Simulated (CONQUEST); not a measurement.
**Run report: TiPbO3, geometry relaxation (part 2 of 2)**

Continued. System: TiPbO3 (P1, 5 atoms in the cell). Method: Kohn-Sham DFT of a periodic cell, OLYP, PseudoDojo NC PBE, spin-polarised (CONQUEST 1.3); 4×4×4 k-mesh, fermi-dirac of 0.05 eV, collinear spins. The structure derives from a Materials Project entry. The run did not end well. It belongs to a series of runs on one base structure; here: atoms moved at random by about 0.1 A.

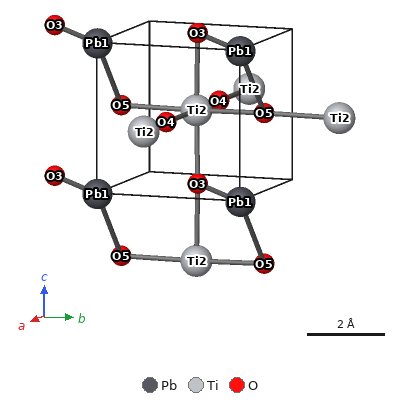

Fig. 1: The geometry at step 1 of the log (ball-and-stick view of the cell of the calculation, seen slightly off an axis; bonded neighbours outside the cell are drawn too; atoms are numbered from 1 in the order of the input).

## Log, continued
```
          Harris-Foulkes Energy            :      -179.893460345239674 Ha
          Harris-Foulkes Energy            :      -179.893460303008965 Ha
          Harris-Foulkes Energy            :      -179.893460298852375 Ha
          Harris-Foulkes Energy            :      -179.893460298716406 Ha
          Harris-Foulkes Energy            :      -179.893460298656464 Ha
      PulayMixSC: Reached SCF tolerance of  0.33526E-07 after      9 iterations
      | Number of electrons (u/d)=        22.000010       22.000010
      |* Harris-Foulkes energy   =      -179.893460298656464 Ha
      |* DFT total energy        =      -179.893460298651007 Ha
      get_E_and_F: Change in energy during last step of electronic optimisation:  0.59941E-10
          Harris-Foulkes Energy            :      -179.893549894858438 Ha
          Harris-Foulkes Energy            :      -179.893539439058372 Ha
          Harris-Foulkes Energy            :      -179.893536814470735 Ha
          Harris-Foulkes Energy            :      -179.893536153833509 Ha
          Harris-Foulkes Energy            :      -179.893536117764768 Ha
          Harris-Foulkes Energy            :      -179.893536107398489 Ha
          Harris-Foulkes Energy            :      -179.893536106309938 Ha
          Harris-Foulkes Energy            :      -179.893536106265515 Ha
      PulayMixSC: Reached SCF tolerance of  0.46788E-07 after      8 iterations
      | Number of electrons (u/d)=        22.000010       22.000010
      |* Harris-Foulkes energy   =      -179.893536106265515 Ha
      |* DFT total energy        =      -179.893536106246074 Ha
      get_E_and_F: Change in energy during last step of electronic optimisation:  0.44423E-10
          Harris-Foulkes Energy            :      -179.893552985521495 Ha
          Harris-Foulkes Energy            :      -179.893550337225690 Ha
          Harris-Foulkes Energy            :      -179.893549670108484 Ha
          Harris-Foulkes Energy            :      -179.893549502739944 Ha
          Harris-Foulkes Energy            :      -179.893549493522471 Ha
          Harris-Foulkes Energy            :      -179.893549490953973 Ha
          Harris-Foulkes Energy            :      -179.893549490674673 Ha
      PulayMixSC: Reached SCF tolerance of  0.92945E-07 after      7 iterations
      | Number of electrons (u/d)=        22.000009       22.000009
      |* Harris-Foulkes energy   =      -179.893549490674673 Ha
      |* DFT total energy        =      -179.893549490656198 Ha
      get_E_and_F: Change in energy during last step of electronic optimisation:  0.27930E-09
          Harris-Foulkes Energy            :      -179.893550834227653 Ha
          Harris-Foulkes Energy            :      -179.893550167653359 Ha
          Harris-Foulkes Energy            :      -179.893549999655050 Ha
          Harris-Foulkes Energy            :      -179.893549957480246 Ha
          Harris-Foulkes Energy            :      -179.893549955147478 Ha
          Harris-Foulkes Energy            :      -179.893549954506767 Ha
          Harris-Foulkes Energy            :      -179.893549954436025 Ha
      PulayMixSC: Reached SCF tolerance of  0.46899E-07 after      7 iterations
      | Number of electrons (u/d)=        22.000009       22.000009
      |* Harris-Foulkes energy   =      -179.893549954436025 Ha
      |* DFT total energy        =      -179.893549954431592 Ha
      get_E_and_F: Change in energy during last step of electronic optimisation:  0.70742E-10
          Harris-Foulkes Energy            :      -179.893548930418433 Ha
          Harris-Foulkes Energy            :      -179.893548763519476 Ha
          Harris-Foulkes Energy            :      -179.893548721541947 Ha
          Harris-Foulkes Energy            :      -179.893548710955798 Ha
          Harris-Foulkes Energy            :      -179.893548710369231 Ha
          Harris-Foulkes Energy            :      -179.893548710208847 Ha
      PulayMixSC: Reached SCF tolerance of  0.85214E-07 after      6 iterations
      | Number of electrons (u/d)=        22.000009       22.000009
      |* Harris-Foulkes energy   =      -179.893548710208847 Ha
      |* DFT total energy        =      -179.893548710169966 Ha
      get_E_and_F: Change in energy during last step of electronic optimisation:  0.16038E-09
          Harris-Foulkes Energy            :      -179.893547699923545 Ha
          Harris-Foulkes Energy            :      -179.893547658412757 Ha
          Harris-Foulkes Energy            :      -179.893547648029767 Ha
          Harris-Foulkes Energy            :      -179.893547645383649 Ha
          Harris-Foulkes Energy            :      -179.893547645237106 Ha
          Harris-Foulkes Energy            :      -179.893547645196861 Ha
      PulayMixSC: Reached SCF tolerance of  0.42911E-07 after      6 iterations
      | Number of electrons (u/d)=        22.000009       22.000009
      |* Harris-Foulkes energy   =      -179.893547645196861 Ha
      |* DFT total energy        =      -179.893547645187169 Ha
      get_E_and_F: Change in energy during last step of electronic optimisation:  0.40245E-10
          Harris-Foulkes Energy            :      -179.893547037144913 Ha
          Harris-Foulkes Energy            :      -179.893547026941690 Ha
          Harris-Foulkes Energy            :      -179.893547024419718 Ha
          Harris-Foulkes Energy            :      -179.893547023762920 Ha
          Harris-Foulkes Energy            :      -179.893547023726569 Ha
          Harris-Foulkes Energy            :      -179.893547023716508 Ha
      PulayMixSC: Reached SCF tolerance of  0.21639E-07 after      6 iterations
      | Number of electrons (u/d)=        22.000009       22.000009
      |* Harris-Foulkes energy   =      -179.893547023716508 Ha
      |* DFT total energy        =      -179.893547023713268 Ha
      get_E_and_F: Change in energy during last step of electronic optimisation:  0.10061E-10
          Harris-Foulkes Energy            :      -179.893546692283451 Ha
          Harris-Foulkes Energy            :      -179.893546689830544 Ha
          Harris-Foulkes Energy            :      -179.893546689238917 Ha
          Harris-Foulkes Energy            :      -179.893546689078136 Ha
          Harris-Foulkes Energy            :      -179.893546689069211 Ha
      PulayMixSC: Reached SCF tolerance of  0.59057E-07 after      5 iterations
      | Number of electrons (u/d)=        22.000008       22.000008
      |* Harris-Foulkes energy   =      -179.893546689069211 Ha
      |* DFT total energy        =      -179.893546689060656 Ha
      get_E_and_F: Change in energy during last step of electronic optimisation:  0.89244E-11
  Error in process    1
  Failed to reduce energy in backtrack_linemin.  Final step size:       0.000465329351

MPI_ABORT
```

## File coords.dat
```
    7.5004155852     0.0000000000     0.0000000000
    0.0000000000     7.5004155852     0.0000000000
    0.0000000000     0.0000000000     7.5004155852
5
  0.9905600000   0.0018680000   0.9922070000 1 T T T
  0.4731830000   0.5032740000   0.5024670000 2 T T T
  0.5046540000   0.5259030000   0.0215560000 3 T T T
  0.0022170000   0.4885080000   0.4957570000 3 T T T
  0.4976990000   0.9852610000   0.5110790000 3 T T T
```

## File coord_next.dat
```
      7.50041558519999985      0.00000000000000000      0.00000000000000000
      0.00000000000000000      7.50041558519999985      0.00000000000000000
      0.00000000000000000      0.00000000000000000      7.50041558519999985
       5
      0.98981968752287985      0.00160765238486451      0.99253039967651513     1  T  T  T
      0.47364329900104213      0.50365702262782364      0.50158642639129580     2  T  T  T
      0.50459858805314850      0.52424705286165607      0.02003969004723805     3  T  T  T
      0.00228086458975200      0.48812118802201498      0.49701855723484495     3  T  T  T
      0.49793239183662164      0.98706212181672015      0.51188860250069412     3  T  T  T
```

## Trajectory as extended XYZ (Å, eV, eV/Å), 2 frames, from step=0 to step=1
```
5
Lattice="3.9690 0.0000 0.0000 0.0000 3.9690 0.0000 0.0000 0.0000 3.9690" Properties=species:S:1:pos:R:3:forces:R:3 step=0 energy=-4895.13474
Pb    3.9316    0.0074    3.9381   -0.2861  -0.1009   0.1235
Ti    1.8781    1.9975    1.9943    0.1708   0.1516  -0.3438
O     2.0030    2.0873    0.0856   -0.0233  -0.6415  -0.5789
O     0.0088    1.9389    1.9677    0.0380  -0.1492   0.4894
O     1.9754    3.9105    2.0285    0.0885   0.6895   0.3141
5
Lattice="3.9690 0.0000 0.0000 0.0000 3.9690 0.0000 0.0000 0.0000 3.9690" Properties=species:S:1:pos:R:3:forces:R:3 step=1 energy=-4895.15277
Pb    3.9286    0.0064    3.9394    0.6174   0.5227   1.3075
Ti    1.8798    1.9991    1.9908    7.2704  -4.1410   4.5036
O     2.0028    2.0807    0.0796    2.0351   3.0254  -6.3914
O     0.0092    1.9374    1.9727  -14.3748  -0.0389  -3.0661
O     1.9763    3.9176    2.0317    1.5839   5.5646  -2.0326
```

The run was set up as follows.

## The input
```
IO.Title TiPbO3
IO.Coordinates coords.dat
IO.FractionalAtomicCoords T
IO.Iprint 2
IO.Iprint_init 1
General.NumberOfSpecies 3
General.PseudopotentialType hamann
General.FunctionalType -110131
General.DifferentFunctional T
AtomMove.TypeOfRun sqnm
AtomMove.FullStress T
Grid.GridCutoff 150
DM.SolutionMethod diagon
Diag.MPMesh T
Diag.GammaCentred T
Diag.MPMeshX 4
Diag.MPMeshY 4
Diag.MPMeshZ 4
Diag.kT 0.00183747
minE.SCTolerance 1e-7
SC.MaxIters 100
IO.AtomChargeOutput T
Spin.SpinPolarised T
Spin.FixSpin F
SC.LinearMixingFactor 0.3
SC.MaxPulay 8
AtomMove.NumSteps 30
AtomMove.WriteExtXYZ T
AtomMove.OutputFreq 1
AtomMove.WriteXSF F
IO.Iprint_SC 1
IO.Iprint_DM 1
AtomMove.MaxForceTol 1e-3
IO.DumpChargeDensity T
IO.DumpESPot T
%block ChemicalSpeciesLabel
1 207.200 Pb
2 47.880 Ti
3 16.000 O
%endblock
%block Pb
Atom.SpinNeUp 7.0000
Atom.SpinNeDn 7.0000
%endblock
%block Ti
Atom.SpinNeUp 6.5000
Atom.SpinNeDn 5.5000
%endblock
%block O
Atom.SpinNeUp 3.0000
Atom.SpinNeDn 3.0000
%endblock
```

Run as:
```bash
OMP_NUM_THREADS=1 Conquest
```

## Outcome

```csv
quantity,value
outcome,not converged
space group (tolerance 0.01 Å),P1 (1)
electrons treated,44
final volume,62.53 Å³
final cell,"a = 3.969 Å, b = 3.969 Å, c = 3.969 Å, α = 90.00°, β = 90.00°, γ = 90.00°"
hardware,"1 thread of Intel Xeon @ 2.90GHz (Ice Lake), 64 GiB of memory available, shared host"
```

## Diagnosis

The run did not converge. Its last values aren't those of a finished run. Further notes kept with the run: Error: Failed to reduce energy in backtrack_linemin.  Final step size:       0.000465329351; read_and_write: Functional in input file differs to pseudopotential but proceeding: -110131 101; readDiagInfo: matrix size is a prime number 53; readDiagInfo: prime: set block_size_c = block_size_r = 1. Points of doubt noted for this run: potential of other functional; small atomic basis.
